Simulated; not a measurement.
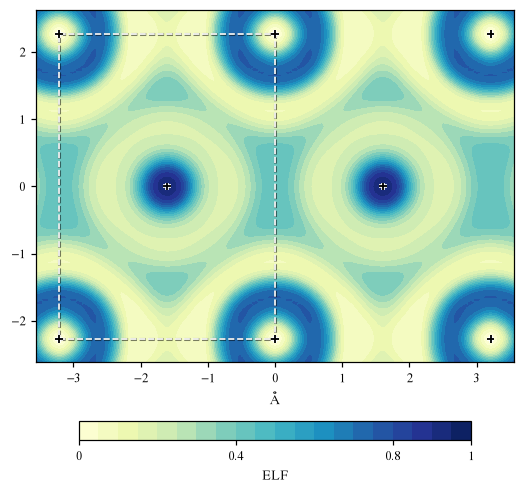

The ELF on a plane through atoms (crosses mark nuclei in the plane).

All numbers below come from DFT, PBEsol, PAW with the program's default frozen-core files, scalar-relativistic; relaxation of cell and atoms.

Candidates:
A. YAs, a = 5.75 Å, b = 5.75 Å, c = 5.75 Å, α = 90.00°, β = 90.00°, γ = 90.00°. Space group Fm-3m.
B. SrAlGeH, a = 4.19 Å, b = 4.19 Å, c = 4.86 Å, α = 90.00°, β = 90.00°, γ = 120.00°. Space group P3m1; a structure from a database of computed crystals, not necessarily the ambient phase; changed on purpose from its base cell (in-plane strain -0.01, out-of-plane length and atoms relaxed by PAW).
C. ScCu, a = 3.21 Å, b = 3.21 Å, c = 3.21 Å, α = 90.00°, β = 90.00°, γ = 90.00°. Space group Pm-3m; computed without spin polarisation.

Question: Which system is this?

Answer: Candidate C: ScCu on the (101) plane of the conventional cell, which holds Sc and Cu. Sc–Cu (2.78 Å): the ELF is about 0.25 at the midpoint; no localised pair shows between them.

Timing: 3 timed runs behind this (PBEsol relaxation; inputs of 2 to 4 atoms) took 7.8 to 12 s of wall time each, on one thread of Intel Xeon 6975P-C (Granite Rapids). The hosts were shared, and the program was a development build.
